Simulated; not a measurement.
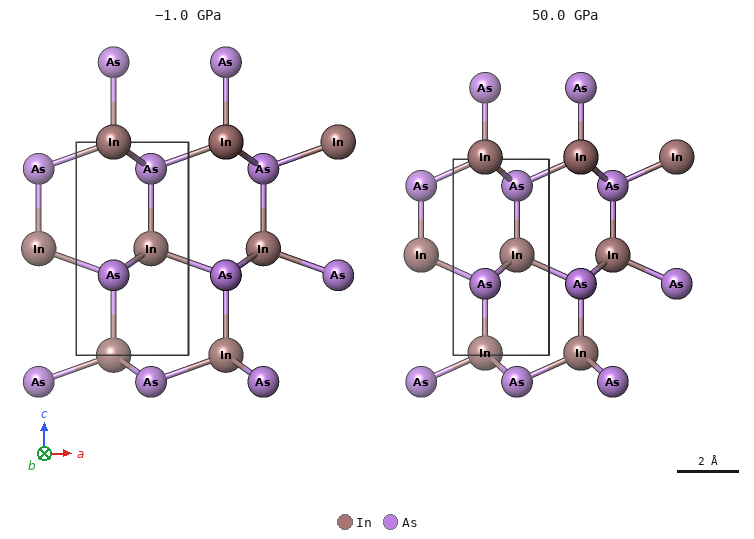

Crystalline InAs (set up in P6_3mc), relaxed (cell and atoms) at several target pressures. The picture shows the first and the last member. A ball-and-stick model of the cell of the calculation, repeated 2 × 1 × 1 with one cell outlined, seen along the b axis.

Computed with an electronic-structure code: DFT PBEsol, scalar-relativistic, plane waves, PAW. (plane-wave cutoff 420 eV; k-point mesh 12 × 12 × 6 at −1.0 to 25.0, 12 × 12 × 8 at 50.0 GPa; occupations gaussian; smearing width 0.1 eV; no spin polarisation; cell and atoms relaxed; force threshold 0.008 eV/Å)

```
pressure (GPa)  volume (Å³/atom)  a (Å)  c (Å)
          −1.0            28.716  4.322  7.100
           0.0            28.182  4.295  7.058
           1.0            27.696  4.269  7.018
           4.0            26.478  4.204  6.919
          12.0                 ?      ?      ?
          25.0            21.917  3.929  6.556
          50.0            19.222  3.687  6.532
```

### Fill in the missing row.

Murnaghan's form V = V₀(1 + B′P/B₀)^(−1/B′), with V₀ = 28.182 Å³ from the row at zero pressure, fits the other rows with B₀ = 58.5 GPa and B′ = 3.80 (largest miss 0.053 Å³). At 12.0 GPa it gives 28.182 × (1 + 3.80 × 12.0/58.5)^(−1/3.80) = 24.216 Å³ per atom. The calculation gives 24.214 Å³/atom (a = 4.076 Å, c = 6.732 Å). The estimate is 0.002 Å³/atom too high. From the first member to the last: As–In 2.659 → 2.308 Å, As–In 2.650 → 2.334 Å.

The whole series:

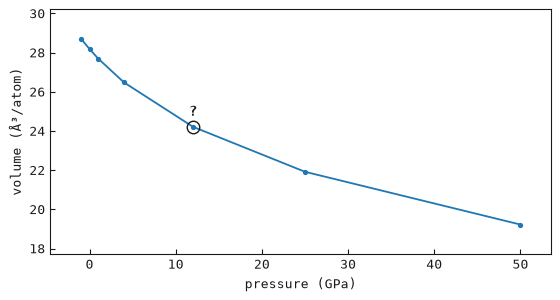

Time and hardware: 7 of the runs behind this (inputs of 4 atoms) needed 84 s to 2.5 min of wall time each (median 1.7 min), on one thread of AMD EPYC 7R43 (Zen 3). Among them: PBEsol cell relaxation, 1.7 min. Launch command: `dft run input.yaml --threads 1 --pin off --max-ram 2560MiB --backend cpu --events-out ev --progress --plain --runs-dir out`. The hosts were shared, and the program was a development build.
